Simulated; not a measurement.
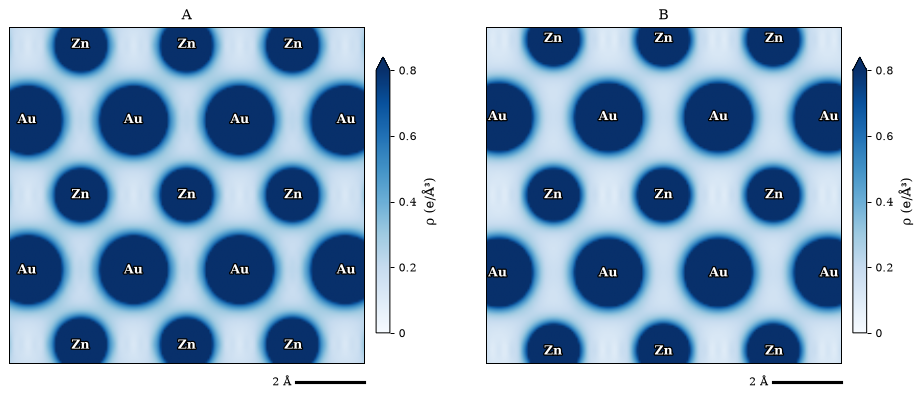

ZnAu. The valence electron density of two cells that differ in size, on the (011̄) plane of each (indices in the axes of the calculation cell), at one length scale and on one colour scale; one has 15.4 and the other 17.2 Å³ an atom.

The calculation used DFT PBE, scalar-relativistic, plane waves, PAW.

Core electrons are frozen (PAW), and the valence fields are smoothed inside the atomic spheres.

The larger cell:

```yaml
crystal:
  lattice:
    - [3.25482, 0.00000, 0.00000]
    - [0.00000, 3.25482, 0.00000]
    - [0.00000, 0.00000, 3.25482]
  atoms:
    - { symbol: Zn, position: [0.50000, 0.50000, 0.50000] }
    - { symbol: Au, position: [0.00000, 0.00000, 0.00000] }
```

The smaller cell: a = 3.133 Å, b = 3.133 Å, c = 3.133 Å, α = 90.00°, β = 90.00°, γ = 90.00°.

Which is the denser cell? Describe the effect of the change.

Answer. Panel A is the smaller cell, by 11 % in volume. From the larger cell to the smaller, the shortest Zn–Au contact goes from 2.82 to 2.71 Å, and the density at its midpoint from 0.25 to 0.3 e/Å³; the pressure goes from −6 to 7 GPa.

Of two timed runs behind this (PBE single point; inputs of 2 atoms), the shorter needed 5.8 s of wall time and the longer 6 s, on one thread (processor not recorded). Launch command: `dft run input.yaml --threads 1 --pin off --max-ram 1331MiB --backend cpu --events-out ev --progress --plain --runs-dir out`. The program was a development build.
